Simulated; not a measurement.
System: BaTiO₃.

```
Ba Ti O
1.0
     0.00000    0.00000    4.02891
     4.02877   -4.02877    0.00000
     4.02877    4.02877    0.00000
Ba Ti O
2 2 6
Direct
  0.00000 0.00000 0.00042
  0.00000 0.50000 0.50042
  0.50000 0.50000 0.01539
  0.50000 0.00000 0.51539
  0.00000 0.00000 0.48770
  0.00000 0.50000 0.98770
  0.50000 0.25636 0.23134
  0.50000 0.75636 0.73134
  0.50000 0.74364 0.23134
  0.50000 0.24364 0.73134
```

Space group Amm2; not relaxed (largest force 0.4 eV/Å); computed pressure about 3 GPa in this cell; computed without spin polarisation; Hubbard U of 4 eV on Ti d only; PAW files of the earlier set (soft_1).

Level of theory: DFT PBE+U, scalar-relativistic, plane waves, PAW.

### What will maps of the valence pseudo-density and electron localisation function show?

Ti–O (2.02 Å): ρ is about 0.61 e/Å³ halfway; the ELF peaks at about 0.80 in the valence shell of O, 0.6 Å from its nucleus, and is about 0.20 at the midpoint: no localised pair shows between them.
Ba–O (2.85 Å): the density is about 0.19 e/Å³ at the midpoint; the ELF is about 0.10 at the midpoint: a largely ionic contact.

### Does the calculation give a band gap?

It is gapped, with a Kohn–Sham gap of 2.6 eV at the computed k-points (the band edges may lie off the mesh, which would make the gap smaller).

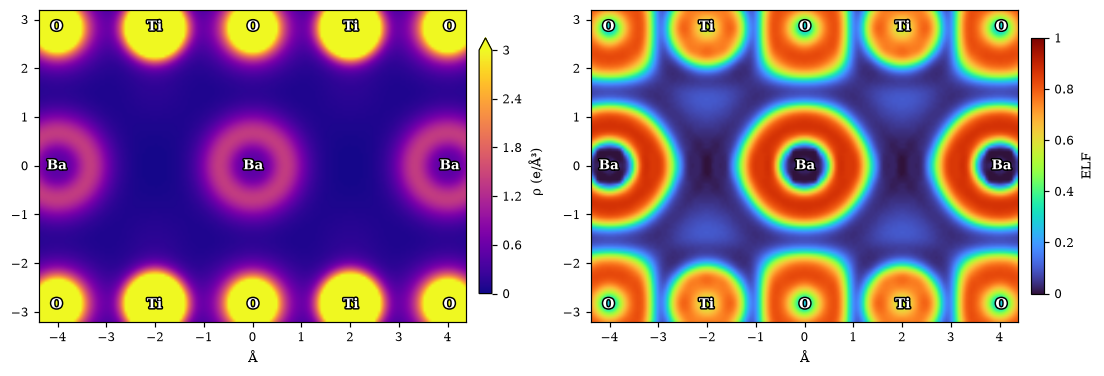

Computed valence pseudo-density and electron localisation function on the (001) plane of the conventional cell, in this order. 

The density is the valence pseudo-density of a PAW calculation; it isn't the true density close to the nuclei.

Time and hardware: a run of the PBE+U single point behind this (5 atoms in its input) took 11 s on 4 threads of Arm Neoverse V1, with a peak memory of 0.62 GiB. The command was `dft run input.yaml --threads 4 --pin off --max-ram 8192MiB --backend cpu --events-out ev --progress --plain --runs-dir out`. The host was shared with other jobs. The program was a development build.
